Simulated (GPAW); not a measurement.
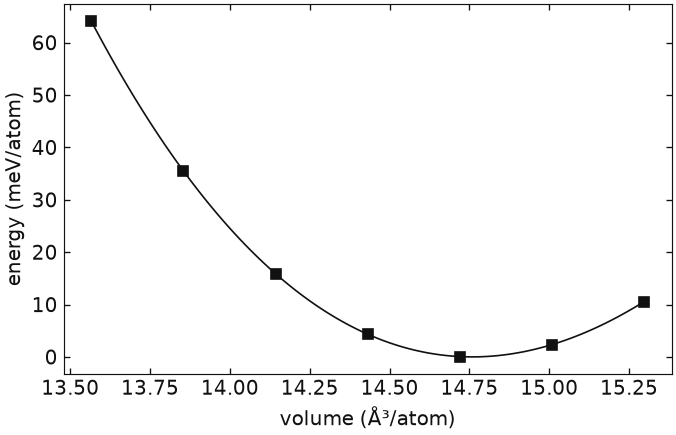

The figure shows the energy against volume for TaSi₂, space group P6_222 (No. 180).

Cell as given: a = 4.780 Å, b = 4.780 Å, c = 6.564 Å, α = 90.00°, β = 90.00°, γ = 120.00°; 9 atoms.

Calculation (GPAW 26.7.0): PAW DFT in plane waves, on a grid or in atomic orbitals, no spin polarisation; energies at scaled volumes of the given cell, shape and fractions fixed, counted from the fit's minimum, third-order Birch-Murnaghan fit. Level: PBE.

k mesh 4×4×3; occupations Fermi–Dirac; smearing width 0.05 eV; potentials GPAW PAW data sets (gpaw data 1.2.1); wave cutoff 600 eV; program settings basis pw.

**What equilibrium volume and bulk modulus follow from the curve?**

A third-order Birch–Murnaghan fit gives V0 = 14.76 Å³/atom, B0 = 184 GPa and B′ = 4.3.

Keep in mind: the atomic fractions, and in a volume scan the shape, are frozen while scaling, which makes layered, chain and framework solids too stiff.

The computed values:

```
volume (Å³/atom)  energy (meV/atom)
           13.57              64.14
           13.85              35.53
           14.14              15.89
           14.43               4.33
           14.72               0.06
           15.01               2.35
           15.30              10.55
```

The PBE equation of state behind this (9 atoms in its input) took 9.8 min (wall time) on one thread of Arm Neoverse V1. The host was shared with other jobs, which can slow a run.
